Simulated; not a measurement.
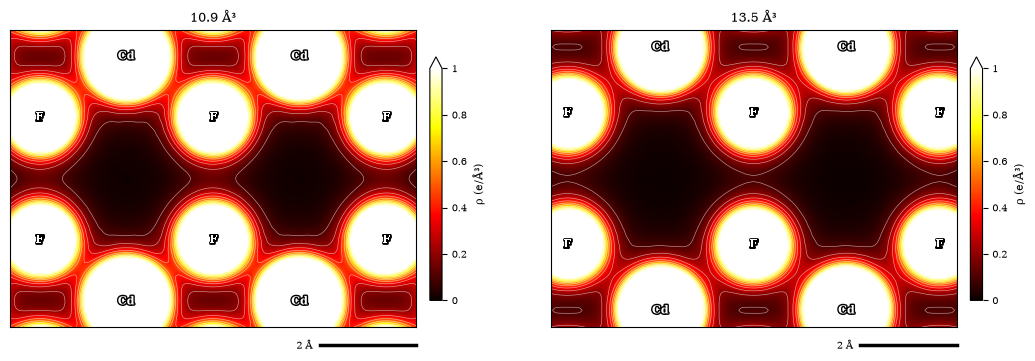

CdF2. The valence pseudo-density of cells scaled evenly to different volumes (given per atom above each panel), on the (011̄) plane of each (indices in the axes of the cell below), at one length scale and on one colour scale.

Computed with DFT PBEsol, scalar-relativistic, plane waves, PAW.

The density is the valence pseudo-density of a PAW calculation; it isn't the true density close to the nuclei.

The largest cell:

```cif
data_structure
_symmetry_space_group_name_H-M 'P 1'
_symmetry_Int_Tables_number 1
_cell_length_a 3.8573
_cell_length_b 3.8573
_cell_length_c 3.8573
_cell_angle_alpha 60.000
_cell_angle_beta 60.000
_cell_angle_gamma 60.000
_cell_volume 40.58
loop_
_atom_site_label
_atom_site_type_symbol
_atom_site_fract_x
_atom_site_fract_y
_atom_site_fract_z
_atom_site_occupancy
Cd1 Cd 0.00000 0.00000 0.00000 1
F1 F 0.25000 0.25000 0.25000 1
F2 F 0.75000 0.75000 0.75000 1
```

| volume (Å³/atom) | Cd–F contact in the plane (Å) | ρ at its midpoint (e/Å³) | pressure (GPa) | gap on the mesh (eV) | 
| --- | --- | --- | --- | --- |
| 10.93 | 2.200 | 0.446 | 28.8 | 3.56 | 
| 11.97 | 2.267 | ? | ? | ? | 
| 13.53 | 2.362 | 0.302 | −3.9 | 2.81 | 

Estimate the missing row, and compare with the calculation.

Over the known rows ln ρ falls by 2.41 per Å of Cd–F distance (the line through the two), which gives 0.380 e/Å³ at 2.267 Å; the calculation gives 0.377 e/Å³. For the pressure, a straight line in volume between the neighbouring rows gives 15.7 GPa; the calculation gives 11.0, lower because pressure rises ever faster on compression. For the gap on the mesh, a straight line in volume between the neighbouring rows gives 3.26 eV; the calculation gives 3.23.

Cost: 3 timed runs behind this (PBEsol single point; inputs of 3 atoms) took 2 to 2.1 s of wall time each, on one thread of Arm Neoverse V1. Launch command: `dft run input.yaml --threads 1 --pin off --max-ram 2048MiB --backend cpu --events-out ev --progress --plain --runs-dir out`. The hosts were shared, so the times are rough. The program was a development build.
